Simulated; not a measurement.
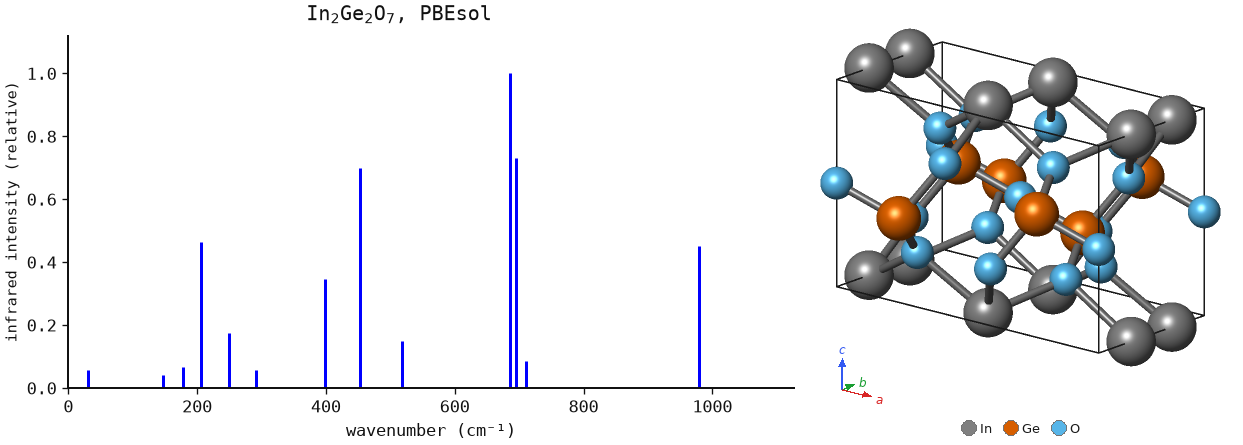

Caption: Infrared spectrum of the zone-centre phonons for In₂Ge₂O₇, space group C2/m (No. 12). The spectrum is scaled to its strongest line. These are zero-field (TO) frequencies; inactive modes don't show. Modes with imaginary frequency are left out of the spectrum. The conventional cell is drawn beside the plot.

One mode is imaginary, the softest at 65.7i cm⁻¹, so the structure is dynamically unstable. The strongest infrared line is at 685.6 cm⁻¹, followed by 694.9 (73 % of it), 452.9 (70 % of it) and 205.3 (46 % of it).

Computed with an electronic-structure code: perturbation theory at the zone centre of a relaxed insulator, optical modes (intensities summed over a level), dielectric tensors and Born charges, a negative frequency is imaginary, spin-unpolarised plane waves. Level: PBEsol.

periodic directions 3; potentials PAW; wave cutoff 420 eV; k mesh 4×4×4.

Structure:
```xyz
11
Lattice="3.3269 -4.4345 0.0061 3.3269 4.4345 0.0061 -1.0482 0.0000 4.8486" Properties=species:S:1:pos:R:3 pbc="T T T"
In    3.3269    1.7109    0.0061
In    3.3269   -1.7109    0.0061
Ge    4.4549    0.0000    2.8912
Ge    1.1507    0.0000    1.9696
O     1.3784   -1.4784    1.0296
O     4.2272   -1.4784    3.8312
O     4.2272    1.4784    3.8312
O     1.3784    1.4784    1.0296
O    -0.5241    0.0000    2.4243
O     1.9871    0.0000    3.5278
O     3.6185    0.0000    1.3329
```

Caveats: empty bands loosely converged; response not fully shown to be converged on the k mesh; reference bands not vouched for.

The PBEsol phonon run behind this took 65 s of wall time on one NVIDIA H100 GPU, with 2 threads of AMD EPYC 7R13 (Zen 3). The host was shared, so the time is rough. The program was a development build.
